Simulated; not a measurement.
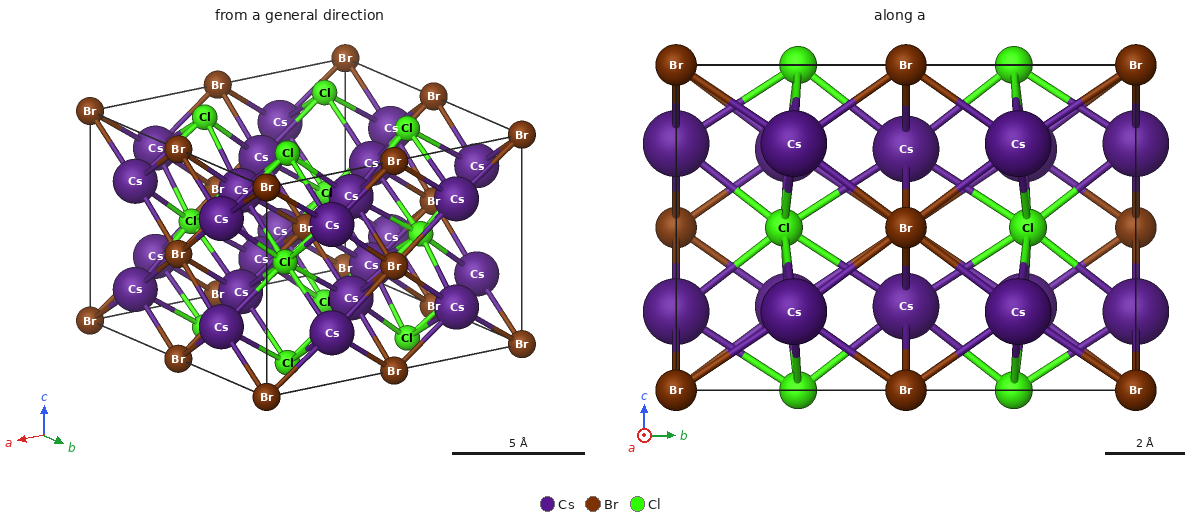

A ball-and-stick rendering, viewed from a general direction and along the a axis. The wireframe shows the conventional unit cell.

The composition is Cs8Br3Cl4.

What is Br bonded to?

Eight Cs in a cubic arrangement at about 3.5 to 3.6 Å.

What does the coordination shell of Cl look like?

Eight Cs in a distorted cubic arrangement at about 3.5 to 3.7 Å.

How far does the bonding extend?

The bonds build a three-dimensional framework.

The initial geometry was a structure listed in the Materials Project. Later steps of the study changed the cell or its atoms. The program was used for an electronic-structure calculation on it.

The PBEsol path search behind this (15 atoms in its input) took 16 min on 4 threads of Intel Xeon at 2.5 GHz (Skylake/Cascade Lake), with a peak memory of 4.6 GiB. The host was shared with other jobs. The program was a development build.
